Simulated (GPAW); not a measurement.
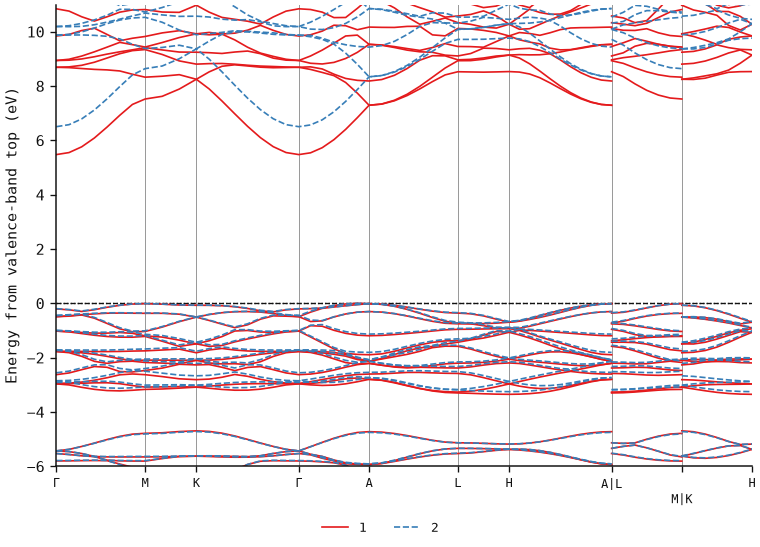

Band structures of SiO2, space group P6_222, 9 atoms in the cell (a = 5.061 Å, c = 5.541 Å (hexagonal axes)), by two methods on the same cell. Each is counted from its own valence-band top.

Question: Which curve is which? The methods: mBEEF, LDA.

Answer: 1 is LDA; 2 is mBEEF. LDA gives a gap of 5.48 eV along the path and mBEEF gives a gap of 6.50 eV along the path.

Settings. LDA: the program's PAW data sets (release 1.2.1) made for this functional, no spin polarisation, no spin-orbit coupling, 4×4×3 k mesh, 800 eV cutoff, Fermi-Dirac smearing of 0.05 eV (GPAW). mBEEF: GPAW PAW data sets (gpaw-data 1.2.1), no spin polarisation, no spin-orbit coupling, 4×4×3 k mesh, 800 eV cutoff, Fermi-Dirac smearing of 0.05 eV (GPAW).

The k mesh is coarse. The usual form of SiO2 is α-quartz. LDA, GGA and most meta-GGA functionals understate gaps. mBEEF: the PAW data sets were made with another functional.

Run time: one of the runs behind this, the LDA band structure (9 atoms in its input), took 3.9 min of wall time on one thread of AMD EPYC 7R43 (Zen 3). The host was shared with other jobs.
